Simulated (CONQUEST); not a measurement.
**A series of single points on CuTe2**

System: CuTe2 (12 atoms in the cell).
Method: Kohn-Sham DFT of a periodic cell, PBEsol, PseudoDojo NC PBEsol, no spin polarisation (CONQUEST 1.3).

The 7 runs differ only in the geometry, by an even scaling of the cell at fixed fractional positions. The structure derives from a Materials Project entry.

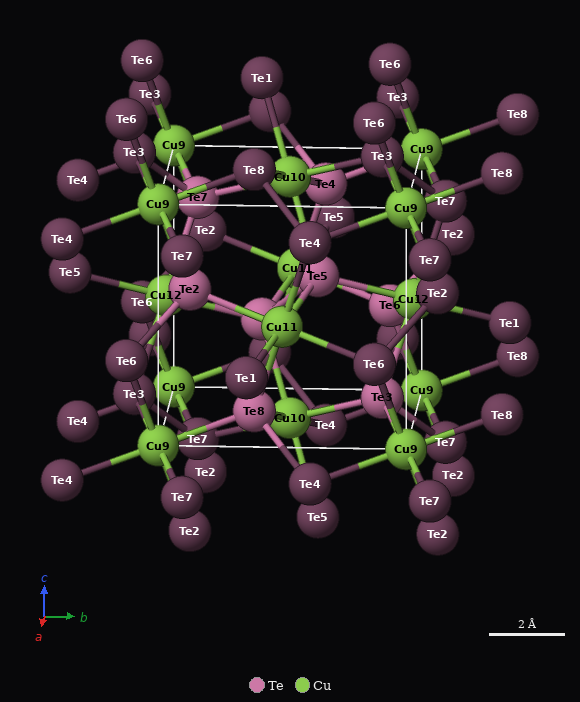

Figure 1. The structure of run 4 (ball-and-stick view of the cell of the calculation, set on other vectors, seen at an oblique angle; neighbours outside the cell are drawn fainter; atoms are numbered from 1 in the order of the input).

**Input of run 4**
```
IO.Title CuTe2
IO.Coordinates coords.dat
IO.FractionalAtomicCoords T
IO.Iprint 2
IO.Iprint_init 1
General.NumberOfSpecies 2
General.PseudopotentialType hamann
AtomMove.TypeOfRun static
AtomMove.FullStress T
Grid.PointsAlongX 72
Grid.PointsAlongY 72
Grid.PointsAlongZ 72
DM.SolutionMethod diagon
Diag.MPMesh T
Diag.GammaCentred T
Diag.MPMeshX 4
Diag.MPMeshY 4
Diag.MPMeshZ 4
Diag.kT 0.00183747
minE.SCTolerance 1e-6
SC.MaxIters 100
IO.AtomChargeOutput T
%block ChemicalSpeciesLabel
1 127.600 Te
2 63.550 Cu
%endblock
```

Command:
```bash
OMP_NUM_THREADS=1 Conquest
```

Lattice vectors (Å) and fractional positions of run 4:
```
   6.638275    0.000000    0.000000
   0.000000    6.638275    0.000000
   0.000000    0.000000    6.638275
Te  0.379706  0.379706  0.620294
Te  0.120294  0.879706  0.379706
Te  0.879706  0.620294  0.879706
Te  0.620294  0.120294  0.120294
Te  0.620294  0.620294  0.379706
Te  0.879706  0.120294  0.620294
Te  0.120294  0.379706  0.120294
Te  0.379706  0.879706  0.879706
Cu  0.000000  0.000000  0.000000
Cu  0.500000  0.500000  0.000000
Cu  0.500000  0.000000  0.500000
Cu  0.000000  0.500000  0.500000
```

Run 5 has the same physical settings and fractional positions; its lattice vectors (Å) are:
```
   6.682239    0.000000    0.000000
   0.000000    6.682239    0.000000
   0.000000    0.000000    6.682239
```

**Results, with one run withheld**

| run | volume per atom (Å³) | free energy per atom, from the lowest run given (meV) | pressure (GPa) |
| --- | --- | --- | --- |
| 1 | 22.915 | 9.08 | 3.19 |
| 2 | 23.402 | 2.00 | 1.47 |
| 3 | 23.890 | 0.00 | −0.07 |
| 4 | 24.377 | 2.31 | −1.47 |
| 5 | 24.865 | ? | ? |
| 6 | 25.352 | 18.37 | −3.73 |
| 7 | 25.840 | 31.14 | −4.65 |

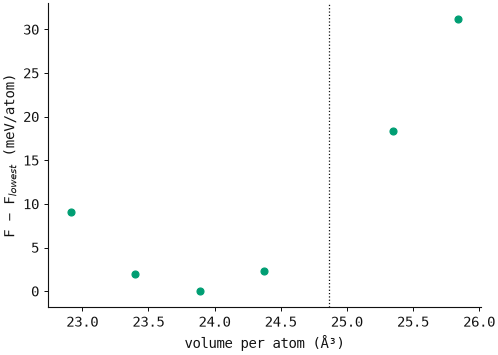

Figure 2. Free energy per atom of the runs given; the dotted line marks run 5.

Fit the runs given and predict run 5.

A cubic polynomial in V^(−2/3) (the Birch–Murnaghan form), fitted to the 6 runs given, misses them by at most 0.04 meV per atom. With x = V^(−2/3) − 0.11933 Å⁻², it reads F = 1.3886 − 2160.3 x + 8.0973e+05 x² + 3.8031e+06 x³ (meV per atom). At run 5 it gives 8.63 meV per atom, and the run itself gives 8.62. The slope of the fit gives a pressure −dF/dV of −2.66 GPa there, and the run prints −2.64 GPa. The fit has its minimum at 23.862 Å³ per atom, where V d²F/dV² gives 71.7 GPa. Cell shape and fractional positions are held, so this is the stiffness under even scaling; the relaxed bulk modulus wasn't computed.

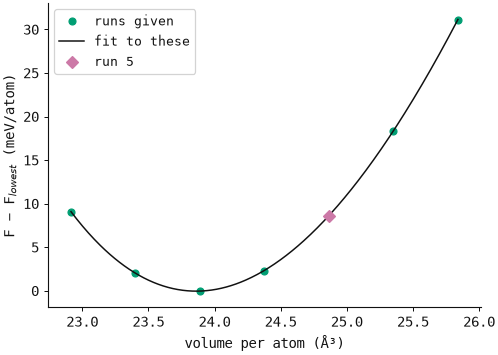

Figure 3. The fit and the withheld run.

**Some lines of the output (run 5)**
```
[...]
          DFT Total Energy                 :     -1595.067107495720393 Ha
          Free Energy (E-TS)               :     -1595.128857664424686 Ha
          DFT Total Energy                 :     -1595.113564151789433 Ha
          Free Energy (E-TS)               :     -1595.126344166269519 Ha
          DFT Total Energy                 :     -1595.123206110275987 Ha
          Free Energy (E-TS)               :     -1595.126106391043777 Ha
          DFT Total Energy                 :     -1595.124008989717595 Ha
          Free Energy (E-TS)               :     -1595.126094171543855 Ha
          DFT Total Energy                 :     -1595.124048545712867 Ha
          Free Energy (E-TS)               :     -1595.126093526019758 Ha
          DFT Total Energy                 :     -1595.124052128119729 Ha
      | Free Energy as E-TS      =     -1595.126093526019758 Ha
      |* DFT total energy        =     -1595.124052128119729 Ha
    force: Average pressure:     -2.64391287 GPa
```

Notes: With a small basis of atomic orbitals these values can differ much from converged plane-wave results.

Run times: 7 timed runs behind this (PBEsol equation of state) needed 76 to 92 s of wall time each (median 84 s), on one thread of AMD EPYC 9R45 (Zen 5). The hosts were shared with other jobs, which can slow a run.
